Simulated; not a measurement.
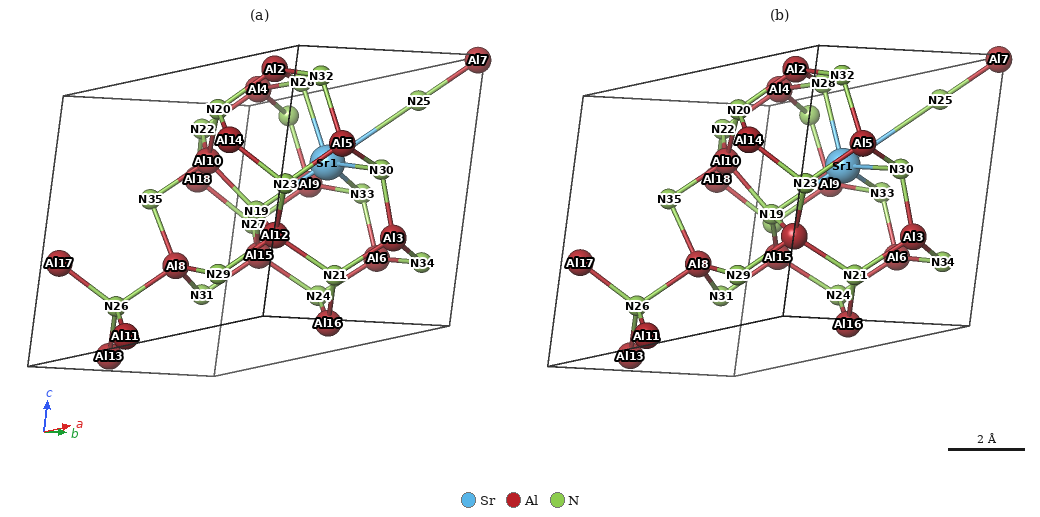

The structure of a defect cell of composition SrAl17N18 (cell charge −1) before (left) and after (right) a relaxation, at one scale.

The picture is a ball-and-stick view of the cell of the calculation (origin shifted), seen from a free direction.

Level of theory: DFT PBEsol, scalar-relativistic, plane waves, PAW. Settings: plane-wave cutoff 420 eV; k-point mesh 2 × 2 × 2; occupations gaussian; smearing width 0.02 eV; mesh shifted by (0.5, 0.5, 0.5); no spin polarisation; atoms relaxed in a fixed cell; force threshold 0.03 eV/Å; at most 40 steps.

> Summarise the run.

The atom that moves furthest is an N atom (0.16 Å along [−1 −1 −1]). By element the largest moves are N 0.16 Å, Sr 0.15 Å, Al 0.08 Å. The cell doesn't change. Some distances before and after: N–Sr 2.976 → 3.178 Å, Al–Sr 3.127 → 3.224 Å, Al–Sr 3.192 → 3.113 Å, Al–N 1.954 → 2.004 Å. Among the angles between lasting bonds that change: Sr–N–Al 98.7° → 103.8°, Al–N–Al 111.9° → 116.2°, N–Sr–N 111.3° → 107.1°. After 5 geometry steps the energy has fallen by 0.172 eV per cell of the calculation. The largest force component goes from 0.8 to 0.01 eV/Å. The run took 25 s on 8 threads of Arm Neoverse N1, on a shared host, peak memory 0.75 GiB.

Limits of the set-up: the periodic images lie only 7.3 Å apart, so the values are limited by the cell's size; the cell is charged, on a uniform background, and energies carry no finite-size correction.
